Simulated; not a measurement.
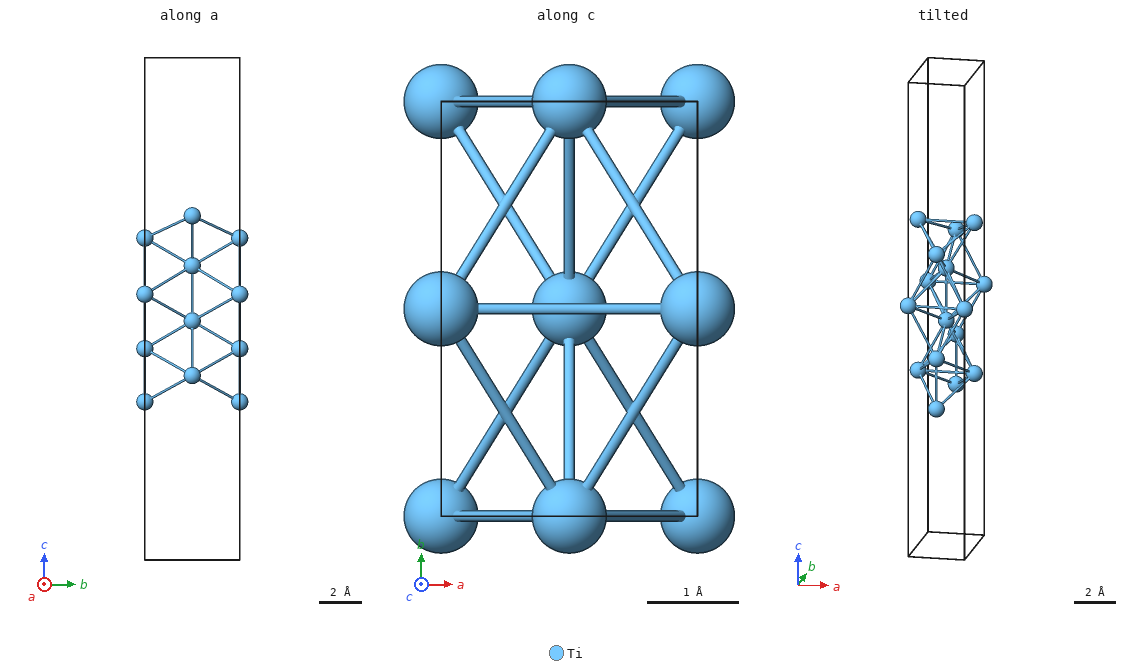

An orthographic ball-and-stick view of the structure, along the a axis, along the c axis and slightly off an axis. Lines trace the edges of the simulation cell. Cell: a = 2.832 Å, b = 4.580 Å, c = 24.254 Å, α = 90.00°, β = 90.00°, γ = 90.00°.

Characterise what is shown.

The element is titanium. The cell holds eight atoms. Counting atoms within bonding range gives coordination numbers of Ti 7 to 14 (mean 10.5).

The initial geometry was a structure based on an entry of the Materials Project, from which, or from its relaxed cell, a slab was cut. The atoms were relaxed in a fixed cell with DFT PBE, scalar-relativistic, plane waves, PAW.

Time and hardware: the PBE relaxation behind this (8 atoms in its input) took 4 min of wall time on one thread of Arm Neoverse V2, with a peak memory of 0.73 GiB. The host was shared, and the program was a development build.
